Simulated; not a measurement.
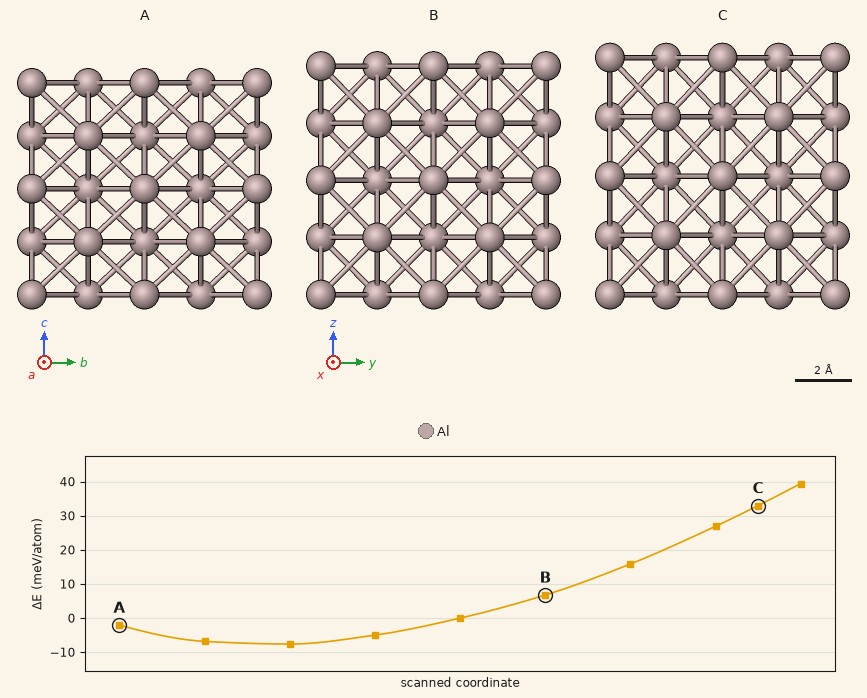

Frames of a one-coordinate scan of a crystal of Al (Fm-3m). x, y and z are the Cartesian axes of the input. Style: ball-and-stick. Shown: the conventional cell (4 times the calculation's cell), repeated 2 × 2 × 2 with one cell outlined, along the a axis. Lengths and directions refer to the drawn axes.

Method: DFT PBE+D3(BJ), scalar-relativistic, plane waves, PAW. Settings: plane-wave cutoff 420 eV; k-point mesh 20 × 20 × 20; occupations gaussian; smearing width 0.15 eV; no spin polarisation. Energies (free energies at the smearing named) are counted from the cell as listed in its source, which wasn't relaxed.

Q: Which coordinate changes from frame to frame?

A: The cell is strained along z alone, with the atoms kept at their fractional coordinates. In the frames the strain is −0.06 (A), 0.015 (B), 0.0525 (C). The lowest computed point lies at the strain −0.03 (−7.6 meV/atom). At the ends of the scan the energy is −2.1 meV/atom (−0.06) and 39.4 meV/atom (0.06). The unrelaxed reference is under a pressure of −3.8 GPa, which tilts the curve. The distortion takes the space group from Fm-3m to I4/mmm. At the strain −0.06 the cell of the drawing goes c 4.048 → 3.805 Å.

Time and hardware: 10 of the runs behind this (PBE+D3(BJ) single point) took 0.95 to 2.6 s of wall time each (median 2.4 s), on one thread (processor not recorded). The program was a development build.
